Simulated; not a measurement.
**Run report: Sn8HO16 (charge +1), nudged elastic band (part 2 of 2)**

Continued. System: Sn8HO16 (defect cell, 25 atoms in the cell, total charge +1). Method: DFT PBE, scalar-relativistic, plane waves, PAW, no spin polarisation; cutoff 420 eV, 3×3×3 k-mesh, Gaussian smearing of 0.02 eV. The structure derives from an entry of the Crystallography Open Database.

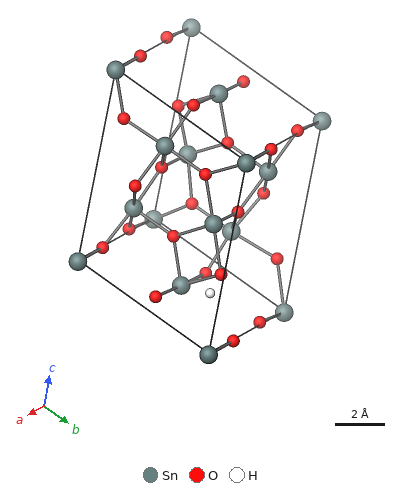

*The starting structure (ball-and-stick view of the cell of the calculation, seen slightly off an axis).*

Output, continued
```
--- Forces (eV/Å), atoms counted from 1 ---
  atom   1  Sn    -0.00637382    -0.00329294    -0.00756854
  atom   2  Sn    -0.00635324    -0.00330673     0.00754213
  atom   3  Sn     0.00637363     0.00329341    -0.00756857
  atom   4  Sn     0.00635362     0.00330644     0.00754184
  atom   5  Sn     0.00220696     0.00332289    -0.00000440
  atom   6  Sn    -0.00001209     0.00001203     0.00001870
  atom   7  Sn    -0.00220707    -0.00332272    -0.00000410
  atom   8  Sn     0.00001227    -0.00001215     0.00001863
  atom   9  O      0.00617676     0.00152662    -0.00160061
  atom  10  O      0.00617990     0.00152980     0.00159052
  atom  11  O     -0.00037322    -0.00505298     0.00500772
  atom  12  O     -0.00037153    -0.00504214    -0.00501389
  atom  13  O     -0.00227134     0.00366413    -0.00000055
  atom  14  O      0.00524868     0.00035370    -0.00225249
  atom  15  O      0.00481137     0.01333282     0.00001062
  atom  16  O      0.00523345     0.00036980     0.00226300
  atom  17  O      0.00037311     0.00505272     0.00500772
  atom  18  O      0.00037155     0.00504212    -0.00501379
  atom  19  O     -0.00617686    -0.00152647    -0.00160073
  atom  20  O     -0.00617988    -0.00152993     0.00159063
  atom  21  O     -0.00481128    -0.01333252     0.00001072
  atom  22  O     -0.00523346    -0.00036986     0.00226303
  atom  23  O      0.00227168    -0.00366435    -0.00000071
  atom  24  O     -0.00524887    -0.00035363    -0.00225237
  atom  25  H     -0.00000001    -0.00000006     0.00001555
  max |Σ_I F_I| component: 2.99e-7 eV/Å
--- Band table (eV; the first three rows and the last of 14) ---
  k-point 0: bands = ["-12.1612", "-12.0228", "-11.8876", "-11.7441", "-11.7378", "-11.7179", "-11.7116", "-11.6811", "-11.6582", "-11.6129", "-11.5645", "-11.5314", "-11.5281", "-11.4590", "-11.3227", "-11.3103", "-11.2609", "-11.2459", "-11.2262", "-11.2260", "-11.2234", "-11.1991", "-11.1939", "-11.1855", "-11.1773", "-11.1759", "-11.1712", "-11.1688", "-11.1597", "-11.1569", "-11.1565", "-11.1520", "-11.1285", "-11.1124", "-11.1066", "-11.0511", "-11.0394", "-11.0313", "-11.0188", "-11.0096", "-10.0055", "-8.8027", "-8.4458", "-8.2624", "-8.1696", "-8.1284", "-8.0964", "-8.0874", "-8.0449", "-7.9739", "-7.4860", "-7.4686", "-7.4295", "-6.9643", "-6.7504", "-6.6509", "0.8657", "1.8681", "1.8838", "2.0691", "2.1286", "2.1574", "2.2189", "2.7607", "4.4532", "4.7904", "4.8285", "4.9326", "5.0184", "5.0760", "5.1600", "5.2259", "5.2663", "5.3567", "5.3902", "5.5440", "5.7454", "5.9012", "5.9111", "5.9160", "6.1608", "6.1653", "6.2635", "6.2916", "6.3146", "6.4943", "6.8772", "6.9385", "7.2350", "7.3832", "7.4494", "7.6862", "7.6870", "7.6883", "7.8032", "7.9148", "7.9319", "8.0075", "8.0566", "8.0969", "8.1317", "8.1756", "8.2242", "8.5543", "9.4895", "13.1576", "13.2190", "13.3713", "13.4266", "14.0269", "14.3476", "14.3692", "14.9116", "15.0752", "16.3786", "17.0776", "17.1550", "17.2547", "17.6984", "18.1607", "18.4517", "18.5677", "18.8325", "18.8437", "18.9017", "19.0093", "19.0344", "19.1331", "19.1914"]
  k-point 1: bands = ["-12.0741", "-11.9660", "-11.9600", "-11.8694", "-11.8619", "-11.8019", "-11.7788", "-11.7471", "-11.5646", "-11.5316", "-11.4929", "-11.4030", "-11.4029", "-11.3839", "-11.3520", "-11.3161", "-11.2838", "-11.2740", "-11.2376", "-11.2297", "-11.2111", "-11.2072", "-11.1971", "-11.1957", "-11.1839", "-11.1776", "-11.1775", "-11.1684", "-11.1681", "-11.1601", "-11.1495", "-11.1455", "-11.1295", "-11.1200", "-11.0861", "-11.0514", "-11.0403", "-11.0364", "-11.0169", "-11.0133", "-9.9146", "-9.2351", "-8.6144", "-8.4354", "-8.1415", "-8.0999", "-8.0220", "-8.0154", "-7.9546", "-7.6538", "-7.5235", "-7.2325", "-7.1701", "-7.0428", "-6.9250", "-6.7943", "0.8773", "1.1347", "1.2972", "1.3143", "2.7342", "3.0241", "3.1602", "3.3585", "4.1227", "4.4720", "4.7043", "4.7065", "4.8121", "5.1180", "5.1730", "5.3287", "5.3687", "5.4107", "5.5355", "5.5496", "5.9213", "5.9850", "6.0718", "6.1390", "6.1979", "6.2637", "6.3045", "6.3320", "6.4144", "6.5088", "6.6362", "6.6567", "6.6750", "6.9006", "7.3422", "7.3509", "7.5329", "7.8174", "7.8231", "7.9472", "7.9557", "8.0053", "8.0772", "8.0968", "8.1304", "8.1725", "8.2150", "8.4816", "10.9361", "12.8550", "12.9590", "13.0735", "13.1752", "13.2477", "14.7518", "14.9157", "15.7589", "15.8767", "16.0391", "16.0936", "17.0808", "17.2623", "17.5450", "17.6130", "17.7210", "17.8787", "18.7630", "18.9489", "19.0253", "19.0689", "19.1862", "19.2454", "19.4336"]
  k-point 2: bands = ["-12.0993", "-12.0774", "-11.9803", "-11.8807", "-11.8357", "-11.7613", "-11.7546", "-11.6275", "-11.5930", "-11.5501", "-11.4761", "-11.4226", "-11.3819", "-11.3731", "-11.3173", "-11.2956", "-11.2833", "-11.2744", "-11.2333", "-11.2201", "-11.2119", "-11.2074", "-11.2025", "-11.1954", "-11.1852", "-11.1814", "-11.1770", "-11.1712", "-11.1582", "-11.1570", "-11.1517", "-11.1436", "-11.1304", "-11.1185", "-11.0845", "-11.0536", "-11.0405", "-11.0365", "-11.0176", "-11.0131", "-9.8633", "-9.1773", "-8.8058", "-8.6438", "-8.3301", "-8.1653", "-8.0083", "-7.9930", "-7.9181", "-7.7833", "-7.5329", "-7.1206", "-7.0056", "-6.9324", "-6.8401", "-6.7057", "1.2243", "1.5165", "1.6455", "2.0358", "2.1176", "2.4896", "2.6926", "3.0372", "3.9454", "4.0920", "4.4587", "4.5914", "4.6932", "4.7990", "4.9366", "4.9641", "5.1728", "5.2607", "5.5318", "5.6858", "5.7444", "5.9645", "6.0114", "6.0827", "6.1557", "6.2337", "6.3000", "6.7372", "6.8494", "6.9730", "7.1090", "7.2625", "7.2768", "7.4008", "7.4108", "7.4720", "7.5489", "7.6112", "7.6729", "7.7403", "7.8267", "7.8473", "7.9921", "8.0868", "8.0963", "8.1681", "8.3070", "8.4934", "10.9016", "12.6011", "13.1468", "13.5940", "13.6833", "13.8389", "14.1532", "14.6386", "15.3478", "15.5599", "16.1515", "16.5678", "16.6057", "16.8757", "17.5487", "17.8590", "18.1086", "18.2208", "18.4329", "18.7025", "18.9714", "19.0678", "19.1693", "19.2641", "19.4566"]
  k-point 13: bands = ["-12.1125", "-12.0164", "-11.9980", "-11.9397", "-11.8993", "-11.8484", "-11.8094", "-11.6696", "-11.4856", "-11.4545", "-11.4012", "-11.3806", "-11.3747", "-11.3365", "-11.3296", "-11.2815", "-11.2634", "-11.2474", "-11.2315", "-11.2211", "-11.2146", "-11.2094", "-11.2013", "-11.1906", "-11.1862", "-11.1838", "-11.1802", "-11.1779", "-11.1564", "-11.1540", "-11.1494", "-11.1411", "-11.1290", "-11.1236", "-11.0829", "-11.0504", "-11.0409", "-11.0356", "-11.0166", "-11.0135", "-9.7130", "-9.1184", "-8.9784", "-8.9136", "-8.5027", "-8.4826", "-8.3001", "-8.1838", "-7.5825", "-7.5509", "-7.2908", "-7.0534", "-6.9778", "-6.7927", "-6.7239", "-6.7031", "1.4452", "1.7159", "1.9024", "1.9230", "2.4429", "2.5161", "2.6843", "3.0038", "3.7376", "3.7989", "4.0163", "4.1107", "4.2705", "4.3392", "4.7531", "4.8967", "4.9746", "5.1859", "5.2997", "5.3682", "5.5704", "6.1174", "6.2031", "6.2499", "6.4335", "6.5912", "6.8646", "6.9561", "7.0005", "7.1593", "7.1768", "7.2286", "7.2467", "7.2948", "7.4851", "7.5228", "7.5567", "7.6465", "7.7083", "7.7917", "7.8001", "7.9101", "8.0346", "8.0640", "8.1355", "8.2260", "8.2813", "8.3313", "12.1316", "12.6891", "12.7889", "13.3596", "13.9133", "14.0200", "14.1781", "14.5803", "15.5402", "15.6739", "16.3480", "16.4730", "16.6959", "16.7564", "16.9795", "17.1549", "17.6193", "18.3218", "18.4318", "18.6704", "18.7376", "18.8931", "19.1676", "19.2614", "19.7713"]
this run last wrote the band of iteration 7 to [file]
--- NEB band (7 images, 7 band iterations, 295 SCF iterations) ---
  forward barrier  = 0.264531 eV
  backward barrier = 0.264531 eV
  lagrangian_above_aufbau_ev (what the smearing adds, to first order; not taken off the barriers): saddle image -0.000000 eV, end points -0.000000 and -0.000000 eV
  climbing image's point = of an order that was not read
  energies are F+E_penalty+E_count in eV, relative to image 0
  image     s (Å)  Δ vs image 0  max|band force component| (eV/Å)
      0    0.0000      0.000000                                 —
      1    0.2142      0.024785                          1.875e-2
      2    0.4282      0.131047                          1.342e-2
  *   3    0.6421      0.264531                          1.333e-2
      4    0.8561      0.131047                          1.342e-2
      5    1.0701      0.024785                          1.875e-2
      6    1.2842      0.000000                                 —
  climbing-image geometry (image 3):
  cell:  # Å, volume = 301.8396 Å³
    - [-4.8274195315, -4.8274195315, 0.0]
    - [4.8274195315, -4.8274195315, 0.0]
    - [0.0, 4.8274195315, 6.4761384825]
  atoms:
    - { symbol: Sn, position: [0.5045297170622316, 0.5000593167453744, -0.0039384643071164625] }
    - { symbol: Sn, position: [0.7584639858330343, 0.7539928942613835, 0.5039297511692511] }
    - { symbol: Sn, position: [-0.008468182274040226, -0.003997773870904612, -0.003938465644517091] }
    - { symbol: Sn, position: [0.24546576620668908, 0.2499368509097288, 0.5039297539549404] }
    - { symbol: Sn, position: [0.13436570928099012, 0.6080736343185443, 0.24999547719140108] }
    - { symbol: Sn, position: [0.3749977654589493, 0.8749979687919152, 0.7499953568037007] }
    - { symbol: Sn, position: [0.6156297673979035, 0.14192184227358196, 0.24999547478659642] }
    - { symbol: Sn, position: [0.8749975897367425, 0.37499738765752677, 0.7499953564408912] }
    - { symbol: O, position: [0.20098103560595681, 0.5232841006916182, 0.004101883099585881] }
    - { symbol: O, position: [0.44687477570934697, 0.7691777749455062, 0.49588911926370166] }
    - { symbol: O, position: [0.6877590392179499, 0.023217687359777858, -0.00014168138889725584] }
    - { symbol: O, position: [0.9378961903173075, 0.273355008064733, 0.5001326596605395] }
    - { symbol: O, position: [0.14122022291658629, 0.305024183107288, 0.24999551086254704] }
    - { symbol: O, position: [0.39309357294241387, 0.5688708159288747, 0.7499659799092407] }
    - { symbol: O, position: [0.694463712931995, 0.8324589161170761, 0.24999526790107998] }
    - { symbol: O, position: [0.893123156197054, 0.06890013136697765, 0.7500249872912088] }
    - { symbol: O, position: [0.8120992783866526, 0.4766406269077175, -0.00014168038320404465] }
    - { symbol: O, position: [0.06223646882899228, 0.726777653139276, 0.5001326595000698] }
    - { symbol: O, position: [0.3031208474233907, -0.01918221244176002, 0.004101882604607584] }
    - { symbol: O, position: [0.5490143417208246, 0.22671134001675342, 0.49588911643062605] }
    - { symbol: O, position: [0.05553155922286086, 0.9175363526975956, 0.24999526760611415] }
    - { symbol: O, position: [0.3569018329796074, 0.18112485903503628, 0.7500249937103217] }
    - { symbol: O, position: [0.6087752891531486, 0.444971325094412, 0.24999550956217054] }
    - { symbol: O, position: [0.8568724055932276, 0.6810951659774562, 0.7499659812610269] }
    - { symbol: H, position: [0.8749974066001851, 0.8749974054045109, 0.2499948114141145] }
```

The last band as extended XYZ (Å, eV, eV/Å)
```
25
Lattice="-4.8274 -4.8274 0.0000 4.8274 -4.8274 0.0000 0.0000 4.8274 6.4761" Properties=species:S:1:pos:R:3:forces:R:3 image=0 energy=-57298.31153
Sn   -0.0154   -4.8436    0.0129   -0.0018   0.0006   0.0023
Sn   -0.0157   -4.8435    3.2252    0.0007  -0.0001  -0.0016
Sn    0.0289    0.0047   -0.0750   -0.0005  -0.0005   0.0033
Sn    0.0290    0.0047    3.3131   -0.0014   0.0001  -0.0049
Sn    2.2453   -2.3271    1.6190   -0.0021   0.0031  -0.0005
Sn    2.4167   -2.4114    4.8563    0.0017   0.0001   0.0009
Sn   -2.3419   -2.3961    1.6190   -0.0084   0.0008   0.0001
Sn   -2.4107   -2.4112    4.8579    0.0013  -0.0001  -0.0007
O     1.5171   -3.4040    0.0191   -0.0007   0.0008  -0.0007
O     1.5171   -3.4040    3.2190   -0.0007   0.0006   0.0004
O    -3.2938   -3.3762    0.0083    0.0002  -0.0016   0.0011
O    -3.2938   -3.3763    3.2298    0.0006  -0.0007  -0.0008
O     0.7874   -0.8978    1.6191    0.0024  -0.0024  -0.0004
O     0.8874   -0.9887    4.8886    0.0008   0.0014  -0.0003
O     0.7994   -5.9374    1.6190    0.0031   0.0037   0.0002
O    -3.9401   -0.9886    4.8257    0.0012   0.0007  -0.0007
O    -1.5829   -6.2430    0.0165    0.0006   0.0008  -0.0002
O     3.2446   -1.4158    3.2216    0.0002   0.0009   0.0004
O    -1.5258   -1.3769    0.0062    0.0008  -0.0022  -0.0012
O    -1.5256   -1.3769    3.2319    0.0003  -0.0019   0.0011
O     4.0522   -3.5987    1.6187   -0.0053  -0.0117   0.0019
O    -0.8876    0.9922    4.8731    0.0001  -0.0002   0.0018
O    -0.8642   -3.8435    1.6190    0.0004   0.0009  -0.0004
O    -0.8876   -3.8352    4.8411   -0.0007   0.0004  -0.0013
H    -0.1614   -7.6350    1.6186    0.0071   0.0064   0.0004
25
Lattice="-4.8274 -4.8274 0.0000 4.8274 -4.8274 0.0000 0.0000 4.8274 6.4761" Properties=species:S:1:pos:R:3:forces:R:3 image=2 energy=-57298.18048
Sn   -0.0163   -4.8690   -0.0069    0.0343  -0.0093   0.0781
Sn   -0.0163   -4.8690    3.2449    0.0344  -0.0093  -0.0782
Sn    0.0267    0.0314   -0.0470    0.0426  -0.0388  -0.0792
Sn    0.0267    0.0314    3.2850    0.0426  -0.0388   0.0792
Sn    2.2644   -2.3581    1.6190   -0.0654   0.0627   0.0000
Sn    2.4145   -2.4133    4.8563    0.0229  -0.0034   0.0008
Sn   -2.3067   -2.4295    1.6190   -0.0545   0.0672   0.0000
Sn   -2.4130   -2.4133    4.8578    0.0229  -0.0034  -0.0008
O     1.5552   -3.4656    0.0272    0.0253   0.0424  -0.0056
O     1.5552   -3.4656    3.2108    0.0253   0.0424   0.0056
O    -3.2215   -3.4264   -0.0007   -0.0332   0.0151   0.0093
O    -3.2215   -3.4264    3.2387   -0.0332   0.0151  -0.0093
O     0.7754   -0.9319    1.6190   -0.0396   0.0563   0.0000
O     0.8496   -1.0242    4.8649    0.0225  -0.0036   0.0281
O     0.7078   -6.0864    1.6190    0.1735   0.2913   0.0000
O    -3.9778   -1.0242    4.8492    0.0225  -0.0036  -0.0280
O    -1.6224   -6.2205    0.0037    0.0096   0.0071   0.0200
O     3.2050   -1.3931    3.2343    0.0096   0.0071  -0.0200
O    -1.5533   -1.3470    0.0214    0.0219   0.0093  -0.0245
O    -1.5533   -1.3470    3.2166    0.0219   0.0093   0.0245
O     4.1564   -3.4776    1.6190   -0.0090   0.0312   0.0000
O    -0.8514    1.0212    4.8636    0.0088  -0.0133   0.0229
O    -0.8094   -3.8620    1.6190   -0.0512   0.0667   0.0000
O    -0.8514   -3.8062    4.8506    0.0088  -0.0133  -0.0229
H    -0.0814   -7.4024    1.6190   -0.2634  -0.5863   0.0000
25
Lattice="-4.8274 -4.8274 0.0000 4.8274 -4.8274 0.0000 0.0000 4.8274 6.4761" Properties=species:S:1:pos:R:3:forces:R:3 image=4 energy=-57298.18048
Sn   -0.0267   -4.8588   -0.0470   -0.0426   0.0388  -0.0792
Sn   -0.0267   -4.8588    3.2850   -0.0426   0.0388   0.0792
Sn    0.0163    0.0416   -0.0069   -0.0343   0.0093   0.0781
Sn    0.0163    0.0416    3.2449   -0.0344   0.0093  -0.0782
Sn    2.3067   -2.3979    1.6190    0.0545  -0.0672   0.0000
Sn    2.4130   -2.4141    4.8578   -0.0229   0.0034  -0.0008
Sn   -2.2644   -2.4694    1.6190    0.0654  -0.0627   0.0000
Sn   -2.4145   -2.4141    4.8563   -0.0229   0.0034   0.0008
O     1.5533   -3.4804    0.0214   -0.0219  -0.0093  -0.0245
O     1.5533   -3.4804    3.2166   -0.0219  -0.0093   0.0245
O    -3.2050   -3.4343    0.0037   -0.0096  -0.0071   0.0200
O    -3.2050   -3.4343    3.2343   -0.0096  -0.0071  -0.0200
O     0.8094   -0.9654    1.6190    0.0512  -0.0667   0.0000
O     0.8514   -1.0212    4.8506   -0.0088   0.0133  -0.0229
O     0.6710   -6.1773    1.6190    0.0090  -0.0312   0.0000
O    -3.9760   -1.0212    4.8636   -0.0088   0.0133   0.0229
O    -1.6059   -6.2284   -0.0007    0.0332  -0.0151   0.0093
O     3.2215   -1.4010    3.2387    0.0332  -0.0151  -0.0093
O    -1.5552   -1.3618    0.0272   -0.0253  -0.0424  -0.0056
O    -1.5552   -1.3618    3.2108   -0.0253  -0.0424   0.0056
O     4.1197   -3.5684    1.6190   -0.1735  -0.2913   0.0000
O    -0.8496    1.0242    4.8492   -0.0225   0.0036  -0.0280
O    -0.7754   -3.8955    1.6190    0.0396  -0.0563   0.0000
O    -0.8496   -3.8033    4.8649   -0.0225   0.0036   0.0281
H     0.0814   -7.0798    1.6190    0.2634   0.5863   0.0000
25
Lattice="-4.8274 -4.8274 0.0000 4.8274 -4.8274 0.0000 0.0000 4.8274 6.4761" Properties=species:S:1:pos:R:3:forces:R:3 image=6 energy=-57298.31153
Sn   -0.0289   -4.8322   -0.0750    0.0005   0.0005   0.0033
Sn   -0.0290   -4.8321    3.3131    0.0014  -0.0001  -0.0049
Sn    0.0154    0.0162    0.0129    0.0018  -0.0006   0.0023
Sn    0.0157    0.0161    3.2252   -0.0007   0.0001  -0.0016
Sn    2.3419   -2.4313    1.6190    0.0084  -0.0008   0.0001
Sn    2.4107   -2.4162    4.8579   -0.0013   0.0001  -0.0007
Sn   -2.2453   -2.5003    1.6190    0.0021  -0.0031  -0.0005
Sn   -2.4167   -2.4161    4.8563   -0.0017  -0.0001   0.0009
O     1.5258   -3.4505    0.0062   -0.0008   0.0022  -0.0012
O     1.5256   -3.4505    3.2319   -0.0003   0.0019   0.0011
O    -3.2445   -3.4118    0.0165   -0.0006  -0.0008  -0.0002
O    -3.2446   -3.4116    3.2216   -0.0002  -0.0009   0.0004
O     0.8642   -0.9839    1.6190   -0.0004  -0.0009  -0.0004
O     0.8876   -0.9922    4.8411    0.0007  -0.0004  -0.0013
O     0.7752   -6.0561    1.6187    0.0053   0.0117   0.0019
O    -3.9399   -0.9922    4.8731   -0.0001   0.0002   0.0018
O    -1.5336   -6.2786    0.0083   -0.0002   0.0016   0.0011
O     3.2938   -1.4511    3.2298   -0.0006   0.0007  -0.0008
O    -1.5171   -1.4235    0.0191    0.0007  -0.0008  -0.0007
O    -1.5171   -1.4234    3.2190    0.0007  -0.0006   0.0004
O     4.0280   -3.7174    1.6190   -0.0031  -0.0037   0.0002
O    -0.8873    0.9886    4.8257   -0.0012  -0.0007  -0.0007
O    -0.7874   -3.9296    1.6191   -0.0024   0.0024  -0.0004
O    -0.8874   -3.8387    4.8886   -0.0007  -0.0014  -0.0003
H     0.1614   -6.8472    1.6186   -0.0071  -0.0064   0.0004
```

Results in brief

```json
{"quantity": "outcome", "value": "converged"}
{"quantity": "highest image above the start", "value": "0.265 eV"}
{"quantity": "highest image above the end", "value": "0.265 eV"}
{"quantity": "electrons treated", "value": "208"}
{"quantity": "hardware", "value": "4 threads of Intel Xeon (Sapphire Rapids), 64 GiB of memory available, shared host"}
{"quantity": "wall time", "value": "16 min (CPU time 40 min)"}
{"quantity": "peak memory", "value": "2.9 GiB"}
```

Notes

Whether the highest image is a saddle point, and of what order, was not checked.
